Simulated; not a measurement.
**CdTe: density, localisation and related maps**

```
Cd Te
1.0
     0.00000   -5.92914    0.00000
     5.92894    0.00000    0.00000
     0.00000    0.98819   11.87755
Cd Te
8 8
Direct
  0.18784 0.50000 0.12500
  0.68784 0.00000 0.12500
  0.27117 0.50000 0.62500
  0.77117 0.00000 0.62500
  0.81216 0.50000 0.87500
  0.31216 0.00000 0.87500
  0.72883 0.50000 0.37500
  0.22883 0.00000 0.37500
  0.68774 0.50000 0.12500
  0.18774 0.00000 0.12500
  0.77107 0.50000 0.62500
  0.27107 0.00000 0.62500
  0.31226 0.50000 0.87500
  0.81226 0.00000 0.87500
  0.22893 0.50000 0.37500
  0.72893 0.00000 0.37500
```

Space group C2/m; a point of a scan over the structure, not its minimum; a cell that goes back to a database of computed crystals (as listed there, or changed since), not necessarily the ambient phase; not relaxed (largest force 0.3 eV/Å); PAW files of the earlier set (soft_1).

These are results of an electronic-structure code, DFT LDA, scalar-relativistic, plane waves, PAW, not measurements.

In a PAW calculation such maps are meaningful between the atoms, not at the nuclei.

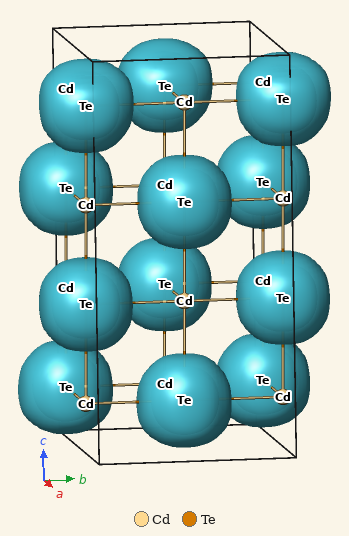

Figure 1. Isosurface of the electron localisation function at 0.55 (cyan), seen slightly off an axis. Only the valence region is drawn (cores and ρ < 0.01 e/Å³ removed). Sticks mark near contacts.

### Identify the bonds, lone pairs and shells in this picture.

At this value the surface marks out eight regions wrapped around Te (the valence shell of each), counted in one cell of 16 atoms. Any copies at cell faces, edges or corners count once.


Cd–Te (2.96 Å): the ELF is about 0.40 at the midpoint and 0.20 at its lowest between the atoms. Cd–Te (3.13 Å): the ELF peaks at about 0.65 in the valence shell of Te, 1.3 Å from its nucleus, and drops to about 0.15 between the two atoms.

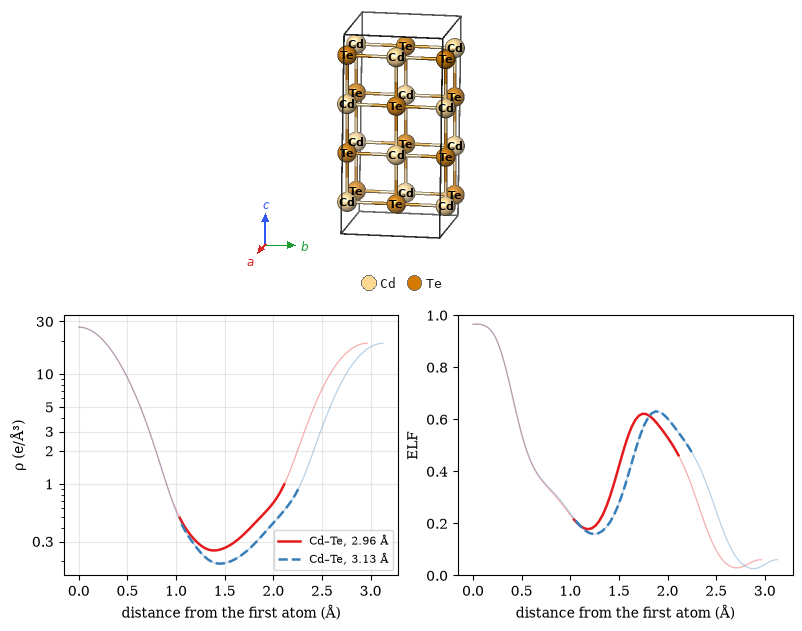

Figure 2. Valence charge density (pseudo) and ELF along straight lines between neighbouring atoms. Thin, pale parts lie inside the atomic spheres. The structure is drawn too.

### Compare the contacts.

Cd–Te (2.96 Å): the density is about 0.26 e/Å³ at the midpoint; the ELF is about 0.40 at the midpoint and 0.20 at its lowest between the atoms.
Cd–Te (3.13 Å): ρ at the midpoint is about 0.2 e/Å³; the ELF peaks at about 0.65 in the valence shell of Te, 1.3 Å from its nucleus, and drops to about 0.15 between the two atoms.

### Does the calculation give a band gap?

It is gapless in this calculation (a metal or semimetal).

Cost: the LDA single point behind this (8 atoms in its input) needed 18 s of wall time on 4 threads of AMD EPYC 9B45 (Zen 5), with a peak memory of 2 GiB. The command was `dft run input.yaml --threads 4 --pin off --max-ram 8192MiB --backend cpu --events-out ev --progress --plain --runs-dir out`. The host was shared, so the time is rough. The program was a development build.
